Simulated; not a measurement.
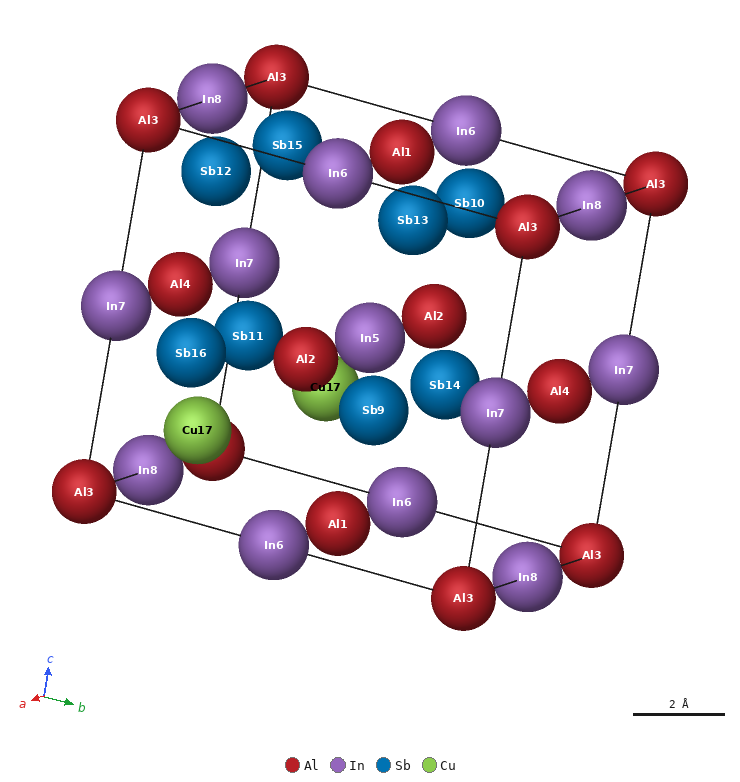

Figure 1. The starting structure (spheres-only view of the cell of the calculation, seen slightly off an axis; atoms are numbered from 1 in the order of the input). An atom can appear more than once, as a periodic image.

## Run report: Al$_{4}$In$_{4}$CuSb$_{8}$, geometry relaxation (part 1 of 3)

Al$_{4}$In$_{4}$CuSb$_{8}$ (defect cell, 17 atoms in the cell), computed with DFT PBEsol, scalar-relativistic, plane waves, PAW, spin-polarised.

The structure derives from a Materials Project entry. It belongs to a series of runs on one base structure; here: Cu interstitial, charge +0, atoms relaxed. Figures and captions count atoms from 1; the log counts them from 0 in places.

**What the program printed**
```
Engine: dft, x86_64-unknown-linux-gnu
Pseudopotentials: kind: paw
Pseudopotential: Al, paw, valence charge 3, recommended cutoff 420 eV (normal), Al.paw
Pseudopotential: In, paw, valence charge 13, recommended cutoff 420 eV (normal), In.paw
Pseudopotential: Sb, paw, valence charge 15, recommended cutoff 420 eV (normal), Sb.paw
Pseudopotential: Cu, paw, valence charge 19, recommended cutoff 420 eV (normal), Cu.paw
Functional definition: PBEsol
  exchange = pbesol_x
  correlation = pbesol_c
Crystal: 17 atoms, lattice volume = 507.683 Å³
Basis set: ecut = 420 eV, 9841 PW (Γ), exchange–correlation on 120×120×120 points (8 copies of the dense FFT grid, shifted against one another)
Bands: 123, of which v1, the nominal top of the filled ones, is band 102 counted from 1 (101 counted from 0)
Symmetry: 1 space group operations
Space group: P1 (ITA 1), of the structure as read, at distance tolerance 8.0e-5 Å
Magnetic group: BNS 1.1 (UNI 1), of the structure as read, at distance tolerance 8.0e-5 Å
k-points: 14 of 27 (time reversal used)
Non-local potential: Al, projectors of the file, l = 0: 2, l = 1: 2, l = 2: 1
Non-local potential: In, projectors of the file, l = 0: 2, l = 1: 2, l = 2: 2, l = 3: 2
Non-local potential: Sb, projectors of the file, l = 0: 2, l = 1: 2, l = 2: 2, l = 3: 2
Non-local potential: Cu, projectors of the file, l = 0: 3, l = 1: 2, l = 2: 3, l = 3: 1
PAW form: soft (Blöchl's): semilocal exchange-correlation on the pseudo side does not see the compensation charge
PAW frozen core: Al, regenerated for the run's functional, and the local potential with it (the file was generated under x = pbe(κ = 0.804, μ = 0.2195149727645171), c = pbe(β = 0.06672455060314922))
PAW frozen core: In, regenerated for the run's functional, and the local potential with it (the file was generated under x = pbe(κ = 0.804, μ = 0.2195149727645171), c = pbe(β = 0.06672455060314922))
PAW frozen core: Sb, regenerated for the run's functional, and the local potential with it (the file was generated under x = pbe(κ = 0.804, μ = 0.2195149727645171), c = pbe(β = 0.06672455060314922))
PAW frozen core: Cu, regenerated for the run's functional, and the local potential with it (the file was generated under x = pbe(κ = 0.804, μ = 0.2195149727645171), c = pbe(β = 0.06672455060314922))
PAW one-centre angular grid: Al, 110 points (default); XC on 64 Gauss nodes
PAW one-centre angular grid: In, 590 points (default); XC on 64 Gauss nodes
PAW one-centre angular grid: Sb, 590 points (default); XC on 64 Gauss nodes
PAW one-centre angular grid: Cu, 590 points (default); XC on 64 Gauss nodes
Initial density: superposition of atomic densities (chi_scale 0.1, normalization cell)
Starting moments: Σ|m| = 1 μB on 1 of 17 sites
Initial wavefunctions: pseudopotential atomic-orbital guess
Functional: x = pbesol(κ = 0.804, μ = 0.12345679012345678), c = pbesol(β = 0.046)
SCF iter   1: F=—  HF=-82054.751360 eV  |F-HF|=—  |Δ(HF+E_count)|=         —  Δρ=4.02e-2 (↑4.02e-2 ↓1.56e-2)  dr2=1.33e1  dr2_m=9.69e-1  M=0.111 μB ∫|m|=0.495 μB  β_m=0.30  ethr=3.10e-3  ⟨swp⟩=6.6  Hψ=13256  notcnv=0  defer=42
preconditioner: auto → Kerker (q_TF=auto, 2.342 Å⁻¹)  [metal: Δε(μ)=0.002 eV  Ē_g=10.405 eV  σ=0.020 eV  W_gap=0.07  n_scr=112 (ndim 8)  ℏωp=17.7 eV  f_vac=0.001  D(μ)=6.25/eV (n_scr^D=26)]
spin=Collinear: Kerker preconditioning applied to the charge; magnetization (m = ρ↑ − ρ↓) channel mixes plain (no charge-response kernel on spin).
SCF iter   2: F=—  HF=-82053.993588 eV  |F-HF|=—  |Δ(HF+E_count)|=   7.58e-1  Δρ=2.69e-2 (↑1.19e-2 ↓2.69e-2)  dr2=3.29e0  dr2_m=1.15e0  M=0.112 μB ∫|m|=0.131 μB  β_m=0.30  ethr=3.10e-3  ⟨swp⟩=2.1  Hψ=6982  notcnv=0  defer=434
SCF iter   3: F=—  HF=-82053.454311 eV  |F-HF|=—  |Δ(HF+E_count)|=   5.39e-1  Δρ=1.54e-2 (↑1.54e-2 ↓1.14e-2)  dr2=1.72e0  dr2_m=5.36e-1  M=0.110 μB ∫|m|=0.145 μB  β_m=0.30  ethr=1.62e-3  ⟨swp⟩=2.0  Hψ=6632  notcnv=0  defer=440
SCF iter   4: F=—  HF=-82053.132502 eV  |F-HF|=—  |Δ(HF+E_count)|=   3.22e-1  Δρ=1.08e-2 (↑1.08e-2 ↓6.09e-3)  dr2=1.98e-1  dr2_m=3.10e-1  M=0.103 μB ∫|m|=0.122 μB  β_m=0.30  ethr=8.47e-4  ⟨swp⟩=2.2  Hψ=5154  notcnv=0  defer=440
SCF iter   5: F=—  HF=-82053.109317 eV  |F-HF|=—  |Δ(HF+E_count)|=   2.32e-2  Δρ=1.01e-2 (↑2.85e-3 ↓1.01e-2)  dr2=2.74e-1  dr2_m=1.86e-1  M=0.088 μB ∫|m|=0.095 μB  β_m=0.30  ethr=9.75e-5  ⟨swp⟩=2.0  Hψ=6326  notcnv=0  defer=440
SCF iter   6: F=—  HF=-82053.096311 eV  |F-HF|=—  |Δ(HF+E_count)|=   1.30e-2  Δρ=5.92e-3 (↑3.50e-3 ↓5.92e-3)  dr2=5.19e-2  dr2_m=9.95e-2  M=0.078 μB ∫|m|=0.083 μB  β_m=0.30  ethr=9.75e-5  ⟨swp⟩=2.0  Hψ=4394  notcnv=0  defer=440
SCF iter   7: F=—  HF=-82053.101990 eV  |F-HF|=—  |Δ(HF+E_count)|=   5.68e-3  Δρ=4.51e-3 (↑4.51e-3 ↓2.34e-3)  dr2=1.82e-2  dr2_m=5.32e-2  M=0.069 μB ∫|m|=0.073 μB  β_m=0.30  ethr=2.56e-5  ⟨swp⟩=2.0  Hψ=6093  notcnv=0  defer=440
SCF iter   8: F=—  HF=-82053.106520 eV  |F-HF|=—  |Δ(HF+E_count)|=   4.53e-3  Δρ=3.28e-3 (↑3.28e-3 ↓1.80e-3)  dr2=8.96e-3  dr2_m=2.97e-2  M=0.059 μB ∫|m|=0.063 μB  β_m=0.30  ethr=8.96e-6  ⟨swp⟩=2.0  Hψ=6577  notcnv=0  defer=440
Mixer restart at iter 8: flushing history
spin-set hold released at iteration 8 (site moments contracting): the magnetisation degrees of freedom join the quasi-Newton model from the next iteration; the mixer history was flushed
SCF iter   9: F=—  HF=-82053.107737 eV  |F-HF|=—  |Δ(HF+E_count)|=   1.22e-3  Δρ=2.16e-3 (↑2.16e-3 ↓1.65e-3)  dr2=1.68e-3  dr2_m=1.67e-2  M=0.052 μB ∫|m|=0.054 μB  β_m=0.65  ethr=4.41e-6  ⟨swp⟩=2.0  Hψ=3433  notcnv=0  defer=440
preconditioner: auto → Resta (q_TF=auto, 2.342 Å⁻¹)  ε∞=3.7  [insulator: Δε(μ)=0.116 eV  Ē_g=10.745 eV  σ=0.020 eV  W_gap=0.62  n_scr=112 (ndim 8)  ℏωp=17.7 eV  f_vac=0.046  D(μ)=9.28/eV (n_scr^D=58)  ε∞_Penn≈3.7]
spin=Collinear: Resta preconditioning applied to the charge; magnetization (m = ρ↑ − ρ↓) channel mixes plain (no charge-response kernel on spin).
SCF iter  10: F=—  HF=-82053.118193 eV  |F-HF|=—  |Δ(HF+E_count)|=   1.05e-2  Δρ=2.01e-3 (↑2.01e-3 ↓1.52e-3)  dr2=4.43e-2  dr2_m=2.80e-4  M=0.029 μB ∫|m|=0.030 μB  β_m=0.45  ethr=8.27e-7  ⟨swp⟩=3.0  Hψ=6351  notcnv=0  defer=440
SCF iter  11: F=—  HF=-82053.109468 eV  |F-HF|=—  |Δ(HF+E_count)|=   8.72e-3  Δρ=1.38e-4 (↑1.31e-4 ↓1.38e-4)  dr2=1.79e-4  dr2_m=2.30e-6  M=0.025 μB ∫|m|=0.026 μB  β_m=0.73  ethr=8.27e-7  ⟨swp⟩=3.0  Hψ=6811  notcnv=0  defer=440
SCF iter  12: F=—  HF=-82053.109558 eV  |F-HF|=—  |Δ(HF+E_count)|=   8.97e-5  Δρ=1.25e-4 (↑9.90e-5 ↓1.25e-4)  dr2=1.60e-4  dr2_m=1.64e-6  M=0.021 μB ∫|m|=0.021 μB  β_m=0.86  ethr=8.82e-8  ⟨swp⟩=2.0  Hψ=6330  notcnv=0  defer=440
SCF iter  13: F=—  HF=-82053.109562 eV  |F-HF|=—  |Δ(HF+E_count)|=   3.87e-6  Δρ=1.57e-5 (↑1.30e-5 ↓1.57e-5)  dr2=2.19e-6  dr2_m=3.12e-7  M=0.014 μB ∫|m|=0.014 μB  β_m=0.77  ethr=4.93e-9  ⟨swp⟩=17.9  Hψ=32230  notcnv=0
SCF iter  14: F=—  HF=-82053.109563 eV  |F-HF|=—  |Δ(HF+E_count)|=   1.05e-6  Δρ=9.48e-6 (↑8.60e-6 ↓9.48e-6)  dr2=5.90e-7  dr2_m=2.24e-7  M=0.013 μB ∫|m|=0.013 μB  β_m=0.89  ethr=1.08e-9  ⟨swp⟩=10.1  Hψ=24140  notcnv=0
SCF iter  15: F=—  HF=-82053.109564 eV  |F-HF|=—  |Δ(HF+E_count)|=   1.77e-6  Δρ=5.12e-6 (↑5.12e-6 ↓5.09e-6)  dr2=1.46e-7  dr2_m=1.11e-7  M=0.009 μB ∫|m|=0.009 μB  β_m=0.94  ethr=2.91e-10  ⟨swp⟩=10.0  Hψ=22849  notcnv=0
SCF iter  16: F=—  HF=-82053.109565 eV  |F-HF|=—  |Δ(HF+E_count)|=   8.89e-7  Δρ=3.44e-6 (↑3.44e-6 ↓2.98e-6)  dr2=3.92e-8  dr2_m=4.08e-8  M=0.005 μB ∫|m|=0.005 μB  β_m=0.97  ethr=7.18e-11  ⟨swp⟩=9.4  Hψ=21792  notcnv=0
SCF iter  17: F=-82053.109566 eV  HF=-82053.109566 eV  |F-HF|=1.36e-8  |Δ(HF+E_count)|=   4.13e-7  Δρ=1.35e-6 (↑1.34e-6 ↓1.35e-6)  dr2=1.54e-8  dr2_m=6.60e-9  M=0.002 μB ∫|m|=0.002 μB  ethr=1.93e-11  ⟨swp⟩=10.1  Hψ=21963  notcnv=0
WARN: the starting moments were not kept: the SCF closed with an absolute magnetisation of 2.2e-3 μB, where they sum to 1 μB in size (1 site). That is at most 0.1 of that sum. Measured as dr2_m measures the in/out step, that magnetisation stands 8.8e-8 eV from none, at or under the dr2_threshold of 1.0e-5 eV: it is no larger than a step whose dr2_m would equal this threshold. The system may hold no moment; this SCF shows only that its start led to no more than that. To try another start: raise the starting moments (crystal.atoms[].spin, magnetization.per_species, magnetization.initial_magnetization, or on a non-collinear deck that types none of these the spinor_matrix: blocks that start its atoms; where the total moment is fixed, keep their sum and leave initial_magnetization as it is; typed ones take the place of any that the run laid by itself, positive ones on a crystal's lanthanoids without a Hubbard term where scf.initial_density.shell_occupations: [] is typed) or, if the notice of its spin-set hold's release reads "site moments contracting" or "site moments show no strong build", lengthen the hold (scf.mixing.spin_hold: { on: { confirm: 4 } }). Each may lead to a state that holds a moment. A second SCF, from the converged charge density, with the starting moments and any scf.initial_density.shell_occupations laid on it anew, would have followed, and was not run: the deck does not ask for one (magnetization.retry_lost_moments is false, the default). To let it run, set magnetization.retry_lost_moments: true and run the deck again, where that key's refused combinations let it; where memory then withholds it, that run's warning says so.
SCF 1 converged in 17 iterations: F = -82053.109566 eV  dr2 = 1.54e-8
  greatest PAW one-centre occupation: 1.000 electrons in one spin orbital (limit 2), on the Cu atom at site 16 (counted from 0), in its partial waves of l = 0
relax step   1: F+E_penalty+E_count = -82053.10956567 eV  Δ(F+E_penalty+E_count) = +0.000e0 eV  max|allowed force component| = 1.827e-1 eV/Å  Δτ_max = 0.0000 Å  (17 SCF iters, dr2 threshold 1.00e-5 eV, accepted)
Initial density: handed on by an earlier stage of this run
Starting moments: Σ|m| = 1 μB on 1 of 17 sites; this step starts from the density that it was given
Initial wavefunctions: those handed on with the density
iter 1 solved again at ethr=1.30e-5 eV; its pass at ethr=3.10e-3 eV (dr2=2.65e-2 eV) is discarded
SCF iter   1: F=—  HF=-82053.118190 eV  |F-HF|=—  |Δ(HF+E_count)|=         —  Δρ=1.14e-3 (↑1.14e-3 ↓1.10e-3)  dr2=2.72e-2  dr2_m=8.57e-4  M=0.002 μB ∫|m|=0.003 μB  β_m=0.30  ethr=1.30e-5  ⟨swp⟩=2.0  Hψ=11348  notcnv=0  defer=440
preconditioner: auto → Resta (q_TF=auto, 2.342 Å⁻¹)  ε∞=3.7  [insulator: Δε(μ)=0.176 eV  Ē_g=10.729 eV  σ=0.020 eV  W_gap=0.60  n_scr=112 (ndim 8)  ℏωp=17.7 eV  f_vac=0.049  D(μ)=9.40/eV (n_scr^D=58)  ε∞_Penn≈3.7]
spin=Collinear: Resta preconditioning applied to the charge; magnetization (m = ρ↑ − ρ↓) channel mixes plain (no charge-response kernel on spin).
SCF iter   2: F=—  HF=-82053.114471 eV  |F-HF|=—  |Δ(HF+E_count)|=   3.72e-3  Δρ=8.20e-4 (↑8.20e-4 ↓7.87e-4)  dr2=1.19e-2  dr2_m=4.20e-4  M=0.002 μB ∫|m|=0.002 μB  β_m=0.60  ethr=1.30e-5  ⟨swp⟩=1.4  Hψ=3026  notcnv=0  defer=440
SCF iter   3: F=—  HF=-82053.112481 eV  |F-HF|=—  |Δ(HF+E_count)|=   1.99e-3  Δρ=5.36e-4 (↑5.36e-4 ↓5.36e-4)  dr2=4.21e-3  dr2_m=4.47e-6  M=0.001 μB ∫|m|=0.001 μB  β_m=0.49  ethr=5.85e-6  ⟨swp⟩=2.1  Hψ=3994  notcnv=0  defer=440
SCF iter   4: F=—  HF=-82053.111820 eV  |F-HF|=—  |Δ(HF+E_count)|=   6.62e-4  Δρ=1.86e-4 (↑1.86e-4 ↓1.86e-4)  dr2=6.75e-4  dr2_m=6.62e-7  M=0.001 μB ∫|m|=0.001 μB  β_m=0.47  ethr=2.08e-6  ⟨swp⟩=2.0  Hψ=5950  notcnv=0  defer=440
SCF iter   5: F=—  HF=-82053.111417 eV  |F-HF|=—  |Δ(HF+E_count)|=   4.03e-4  Δρ=3.63e-5 (↑3.62e-5 ↓3.63e-5)  dr2=3.84e-5  dr2_m=5.41e-8  M=0.001 μB ∫|m|=0.001 μB  β_m=0.66  ethr=3.32e-7  ⟨swp⟩=2.0  Hψ=3630  notcnv=0  defer=440
SCF iter   6: F=—  HF=-82053.111419 eV  |F-HF|=—  |Δ(HF+E_count)|=   2.61e-6  Δρ=1.03e-5 (↑1.03e-5 ↓1.03e-5)  dr2=3.27e-6  dr2_m=1.93e-8  M=0.000 μB ∫|m|=0.000 μB  β_m=0.81  ethr=1.89e-8  ⟨swp⟩=2.0  Hψ=3934  notcnv=0  defer=440
SCF iter   7: F=-82053.111421 eV  HF=-82053.111421 eV  |F-HF|=5.29e-8  |Δ(HF+E_count)|=   1.37e-6  Δρ=2.54e-6 (↑2.54e-6 ↓2.48e-6)  dr2=2.22e-7  dr2_m=3.13e-10  M=0.000 μB ∫|m|=0.000 μB  ethr=1.03e-9  ⟨swp⟩=16.4  Hψ=27803  notcnv=0
the starting moments were not kept: the SCF closed with an absolute magnetisation of 2.2e-4 μB, where they sum to 1 μB in size (1 site). That is at most 0.1 of that sum. Measured as dr2_m measures the in/out step, that magnetisation stands 8.1e-10 eV from none, at or under the dr2_threshold of 2.1e-6 eV: it is no larger than a step whose dr2_m would equal this threshold.
SCF 2 converged in 7 iterations: F = -82053.111421 eV  dr2 = 2.22e-7
relax step   2: F+E_penalty+E_count = -82053.11142088 eV  Δ(F+E_penalty+E_count) = -1.855e-3 eV  max|allowed force component| = 1.503e-1 eV/Å  Δτ_max = 0.0582 Å  (7 SCF iters, dr2 threshold 2.09e-6 eV, accepted)
[... from here on the SCF iterations and repeated set-up lines of each step are left out, up to the last step ...]
SCF 3 converged in 7 iterations: F = -82053.133453 eV  dr2 = 1.06e-6
relax step   3: F+E_penalty+E_count = -82053.13345323 eV  Δ(F+E_penalty+E_count) = -2.203e-2 eV  max|allowed force component| = 3.165e-2 eV/Å  Δτ_max = 0.0254 Å  (7 SCF iters, dr2 threshold 1.41e-6 eV, accepted)
SCF 4 converged in 7 iterations: F = -82053.136951 eV  dr2 = 1.76e-8
relax step   4: F+E_penalty+E_count = -82053.13695102 eV  Δ(F+E_penalty+E_count) = -3.498e-3 eV  max|allowed force component| = 1.780e-2 eV/Å  Δτ_max = 0.0260 Å  (7 SCF iters, accepted)
SCF 5 converged in 7 iterations: F = -82053.140417 eV  dr2 = 6.26e-8
relax step   5: F+E_penalty+E_count = -82053.14041650 eV  Δ(F+E_penalty+E_count) = -3.465e-3 eV  max|allowed force component| = 2.893e-2 eV/Å  Δτ_max = 0.0600 Å  (7 SCF iters, accepted)
SCF 6 converged in 7 iterations: F = -82053.141524 eV  dr2 = 2.63e-8
relax step   6: F+E_penalty+E_count = -82053.14152434 eV  Δ(F+E_penalty+E_count) = -1.108e-3 eV  max|allowed force component| = 2.867e-2 eV/Å  Δτ_max = 0.0230 Å  (7 SCF iters, accepted)
SCF 7 converged in 9 iterations: F = -82053.147010 eV  dr2 = 1.16e-8
relax step   7: F+E_penalty+E_count = -82053.14701017 eV  Δ(F+E_penalty+E_count) = -5.486e-3 eV  max|allowed force component| = 7.833e-2 eV/Å  Δτ_max = 0.1780 Å  (9 SCF iters, dr2 threshold 8.08e-7 eV, accepted)
SCF 8 converged in 8 iterations: F = -82053.152494 eV  dr2 = 2.95e-7
relax step   8: F+E_penalty+E_count = -82053.15249369 eV  Δ(F+E_penalty+E_count) = -5.484e-3 eV  max|allowed force component| = 9.191e-2 eV/Å  Δτ_max = 0.1392 Å  (8 SCF iters, dr2 threshold 6.03e-6 eV, accepted)
SCF 9 converged in 8 iterations: F = -82053.176294 eV  dr2 = 8.14e-8
relax step   9: F+E_penalty+E_count = -82053.17629374 eV  Δ(F+E_penalty+E_count) = -2.380e-2 eV  max|allowed force component| = 6.233e-2 eV/Å  Δτ_max = 0.2000 Å  (8 SCF iters, dr2 threshold 8.45e-6 eV, accepted)
SCF 10 converged in 7 iterations: F = -82053.178743 eV  dr2 = 5.85e-8
relax step  10: F+E_penalty+E_count = -82053.17874340 eV  Δ(F+E_penalty+E_count) = -2.450e-3 eV  max|allowed force component| = 1.218e-2 eV/Å  Δτ_max = 0.0297 Å  (7 SCF iters, dr2 threshold 1.79e-6 eV, accepted)
iter 1 solved again at ethr=2.89e-11 eV; its pass at ethr=3.10e-3 eV (dr2=5.87e-8 eV) is discarded
SCF iter   1: F=—  HF=-82053.178743 eV  |F-HF|=—  |Δ(HF+E_count)|=         —  Δρ=1.83e-6 (↑1.83e-6 ↓1.68e-6)  dr2=5.85e-8  dr2_m=1.49e-9  M=-0.000 μB ∫|m|=0.000 μB  β_m=0.30  ethr=2.89e-11  ⟨swp⟩=1.0  Hψ=8176  notcnv=0
preconditioner: auto → Resta (q_TF=auto, 2.342 Å⁻¹)  ε∞=3.7  [insulator: Δε(μ)=0.103 eV  Ē_g=10.737 eV  σ=0.020 eV  W_gap=0.75  n_scr=112 (ndim 8)  ℏωp=17.7 eV  f_vac=0.044  D(μ)=3.33/eV (n_scr^D=14)  ε∞_Penn≈3.7]
spin=Collinear: Resta preconditioning applied to the charge; magnetization (m = ρ↑ − ρ↓) channel mixes plain (no charge-response kernel on spin).
iter 2 did not close the SCF: its close was put off for a magnetic moment that had not settled (scf_convergence_deferred on its scf_iter line)
SCF iter   2: F=-82053.178743 eV  HF=-82053.178743 eV  |F-HF|=8.99e-9  |Δ(HF+E_count)|=   5.12e-9  Δρ=9.30e-7 (↑9.17e-7 ↓9.30e-7)  dr2=2.12e-8  dr2_m=1.08e-9  M=-0.000 μB ∫|m|=0.000 μB  β_m=0.34  ethr=2.88e-11  ⟨swp⟩=7.0  Hψ=17510  notcnv=0
iter 3 did not close the SCF: its close was put off for a magnetic moment that had not settled (scf_convergence_deferred on its scf_iter line)
SCF iter   3: F=-82053.178743 eV  HF=-82053.178743 eV  |F-HF|=8.43e-9  |Δ(HF+E_count)|=   6.39e-9  Δρ=8.46e-7 (↑8.46e-7 ↓7.53e-7)  dr2=1.30e-8  dr2_m=7.57e-10  M=-0.000 μB ∫|m|=0.000 μB  β_m=0.52  ethr=1.04e-11  ⟨swp⟩=5.3  Hψ=17770  notcnv=0
SCF iter   4: F=-82053.178743 eV  HF=-82053.178743 eV  |F-HF|=1.11e-9  |Δ(HF+E_count)|=   1.26e-8  Δρ=2.78e-7 (↑2.43e-7 ↓2.78e-7)  dr2=1.09e-9  dr2_m=1.52e-10  M=-0.000 μB ∫|m|=0.000 μB  ethr=6.43e-12  ⟨swp⟩=5.4  Hψ=17740  notcnv=0
the starting moments were not kept: the SCF closed with an absolute magnetisation of 9.3e-5 μB, where they sum to 1 μB in size (1 site). That is at most 0.1 of that sum. Measured as dr2_m measures the in/out step, that magnetisation stands 2.3e-10 eV from none, at or under the dr2_threshold of 1.0e-7 eV: it is no larger than a step whose dr2_m would equal this threshold.
SCF 11 converged in 4 iterations: F = -82053.178743 eV  dr2 = 1.09e-9
relax step  11: F+E_penalty+E_count = -82053.17874343 eV  Δ(F+E_penalty+E_count) = -3.420e-8 eV  max|allowed force component| = 1.219e-2 eV/Å  Δτ_max = 0.0000 Å  (4 SCF iters, accepted)
```

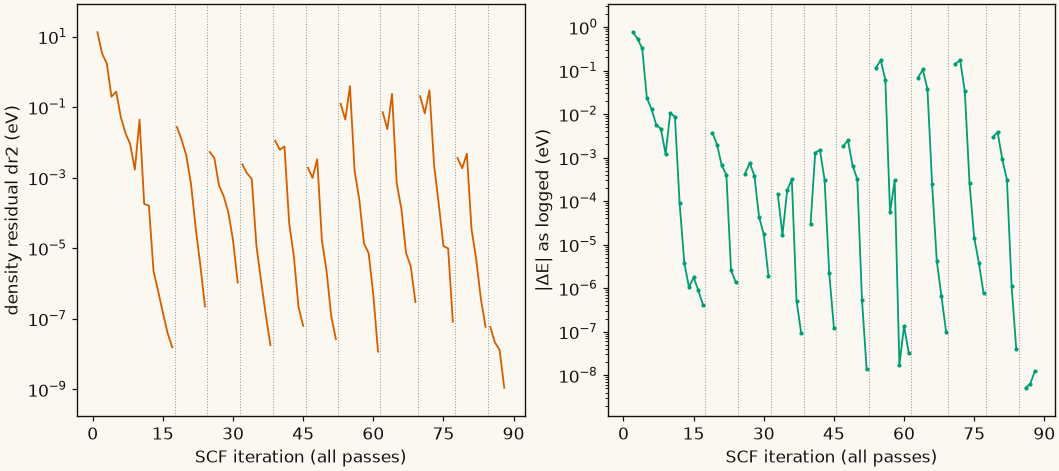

Figure 2. Convergence of the self-consistent field: density residual dr2 and size of the energy change against the SCF iteration. The dotted lines part the SCF passes of the relaxation: geometry steps, rejected trials and re-solves on a re-selected basis. The 11 passes take 4 to 17 iterations each, 88 in all.

Time and hardware: a run of the PBEsol relaxation behind this (17 atoms in its input) took 14 min on 4 threads of Arm Neoverse V2, with a peak memory of 2.4 GiB. Command: `dft run input.yaml --threads 4 --pin off --max-ram 8192MiB --backend cpu --events-out ev --progress --plain --runs-dir out`. The host was shared, so the time is rough. The program was a development build.
